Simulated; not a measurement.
Ga17N18 (cell with a defect)

```yaml
crystal:
  lattice:
    - [-4.77420, 2.75639, 5.18520]
    - [0.00000, -5.51277, 5.18520]
    - [4.77420, 2.75639, 5.18520]
  atoms:
    - { symbol: Ga, position: [0.71949, 0.39033, 0.39071] }
    - { symbol: Ga, position: [0.05532, 0.72487, 0.72131] }
    - { symbol: Ga, position: [0.05727, 0.05254, 0.39060] }
    - { symbol: Ga, position: [0.39175, 0.38836, 0.72131] }
    - { symbol: Ga, position: [0.72003, 0.72288, 0.05728] }
    - { symbol: Ga, position: [0.72147, 0.05456, 0.72141] }
    - { symbol: Ga, position: [0.05496, 0.38804, 0.05488] }
    - { symbol: Ga, position: [0.38979, 0.05301, 0.05723] }
    - { symbol: Ga, position: [0.77955, 0.77501, 0.44133] }
    - { symbol: Ga, position: [0.11087, 0.44402, 0.44195] }
    - { symbol: Ga, position: [0.44202, 0.77508, 0.77937] }
    - { symbol: Ga, position: [0.44185, 0.11268, 0.44130] }
    - { symbol: Ga, position: [0.77839, 0.44428, 0.77770] }
    - { symbol: Ga, position: [0.11207, 0.77790, 0.11156] }
    - { symbol: Ga, position: [0.11115, 0.11149, 0.77770] }
    - { symbol: Ga, position: [0.44472, 0.44521, 0.11151] }
    - { symbol: Ga, position: [0.77808, 0.11122, 0.11062] }
    - { symbol: N, position: [0.52857, 0.86172, 0.52827] }
    - { symbol: N, position: [0.84740, 0.51324, 0.51413] }
    - { symbol: N, position: [0.18027, 0.84785, 0.84692] }
    - { symbol: N, position: [0.18007, 0.18054, 0.51417] }
    - { symbol: N, position: [0.51475, 0.51340, 0.84688] }
    - { symbol: N, position: [0.84742, 0.84760, 0.17972] }
    - { symbol: N, position: [0.84754, 0.18070, 0.84712] }
    - { symbol: N, position: [0.18096, 0.51408, 0.17979] }
    - { symbol: N, position: [0.51451, 0.18048, 0.17969] }
    - { symbol: N, position: [0.58563, 0.55636, 0.22363] }
    - { symbol: N, position: [0.90315, 0.23621, 0.23669] }
    - { symbol: N, position: [0.22018, 0.55326, 0.58891] }
    - { symbol: N, position: [0.22352, 0.91847, 0.22383] }
    - { symbol: N, position: [0.57003, 0.23634, 0.56969] }
    - { symbol: N, position: [0.90362, 0.56995, 0.90274] }
    - { symbol: N, position: [0.90331, 0.90312, 0.56972] }
    - { symbol: N, position: [0.23692, 0.23660, 0.90280] }
    - { symbol: N, position: [0.57002, 0.90306, 0.90340] }
```

The SCF solution may not be the lowest one; spin-polarised.

The calculation used DFT PBEsol, scalar-relativistic, plane waves, PAW.

In a PAW calculation such maps are meaningful between the atoms, not at the nuclei.

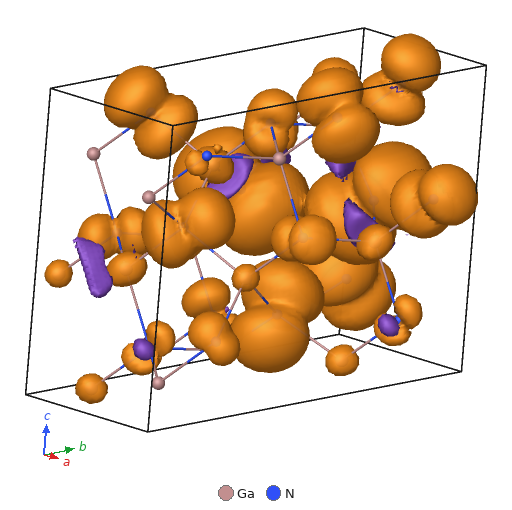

Figure 1. Isosurfaces of the spin density (up minus down) at +0.004 (orange) and −0.004 e/Å³ (purple), seen slightly off an axis. Sticks mark near contacts.

Question: Describe the spin distribution.

Answer: The largest spin moments sit on N: +0.5 μB (×2) in one cell of 35 atoms, with smaller moments on other sites: N (up to +0.14 μB): parallel moments (a ferromagnetic arrangement) in this solution. The cell of the calculation (35 atoms) carries 2.0 μB of net spin moment.

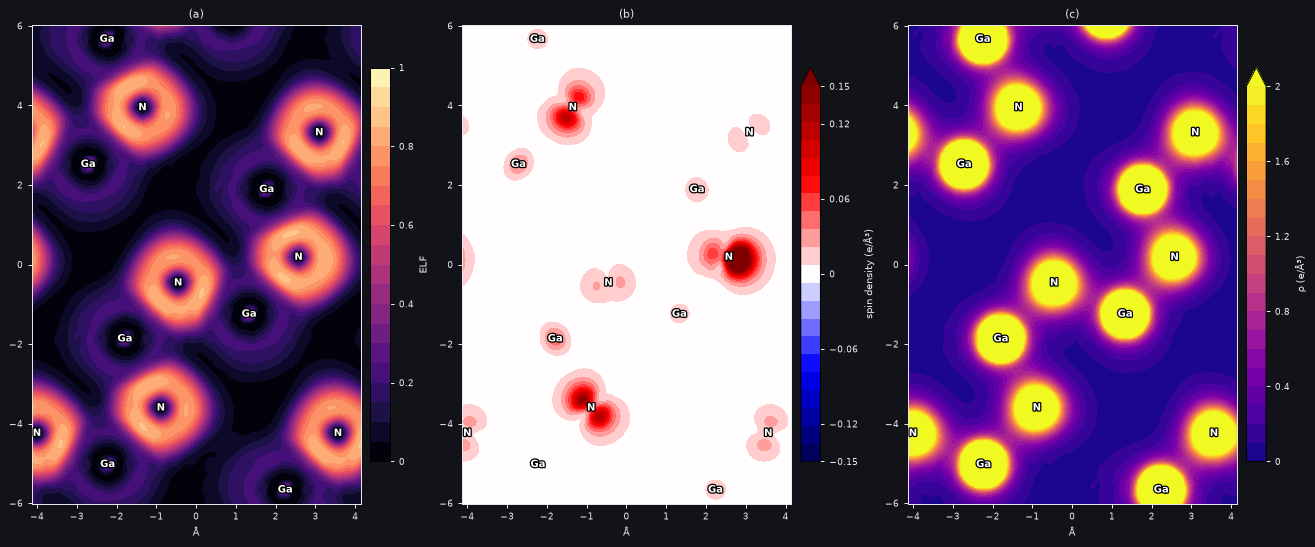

Figure 2. (a) electron localisation function; (b) spin density; (c) valence charge density (pseudo) on the (11̄0) plane of the calculation cell.

Question: What does the map show?

Answer: The section cuts through Ga and N sites.
Ga–N (1.89 Å): ρ is about 0.84 e/Å³ halfway; the ELF peaks at about 0.85 in the valence shell of N, 0.6 Å from its nucleus, and is about 0.50 at the midpoint.
Ga–N (1.94 Å): ρ is about 0.77 e/Å³ halfway; the ELF peaks at about 0.85 in the valence shell of N, 0.7 Å from its nucleus, and is about 0.50 at the midpoint.
Between the atoms the lowest density in this plane is 0.02 e/Å³.

Run time: the PBEsol relaxation behind this (35 atoms in its input) needed 5.2 min of wall time on 8 threads of Arm Neoverse V1, with a peak memory of 3.9 GiB. The command was `dft run input.yaml --threads 8 --pin off --max-ram 16384MiB --backend cpu --events-out ev --progress --plain --runs-dir out`. The host was shared with other jobs. The program was a development build.
